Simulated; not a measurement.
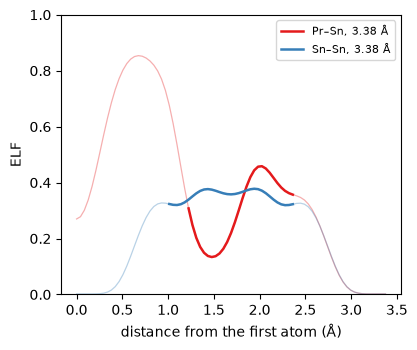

Figure 1: PrSn₃. Electron localisation function along straight lines between neighbouring atoms. Thin, pale parts lie inside the atomic spheres.

Space group Pm-3m; the SCF solution may not be the lowest one; Hubbard U of 3.53 eV on Pr f only; site moments Pr: +2.1 μB and −2.1 μB in one cell of 8 atoms (antiferromagnetic in this solution, which needn't be the ground state, with some nearest magnetic neighbours parallel and some opposed); spin-polarised.

Level of theory: DFT, PAW plane waves, PBE+U.

In a PAW calculation such maps are meaningful between the atoms, not at the nuclei.

```xyz
8
Lattice="4.7741 0.0000 0.0000 0.0000 9.5482 0.0000 0.0000 0.0000 4.7741" Properties=species:S:1:pos:R:3 pbc="T T T"
Sn    0.0000    2.3870    2.3870
Sn    0.0000    7.1611    2.3870
Sn    2.3870    0.0000    2.3870
Sn    2.3870    4.7741    2.3870
Sn    2.3870    2.3870    0.0000
Sn    2.3870    7.1611    0.0000
Pr    0.0000    0.0000    0.0000
Pr    0.0000    4.7741    0.0000
```

Q: Compare the contacts.

A: Pr–Sn (3.38 Å): the ELF is about 0.20 at the midpoint: no shared electron pair shows on this line.
Sn–Sn (3.38 Å): the ELF is about 0.35 at the midpoint.

The run behind this (8 atoms in its input) took 8.5 min on one thread (processor not recorded). The program was a development build.
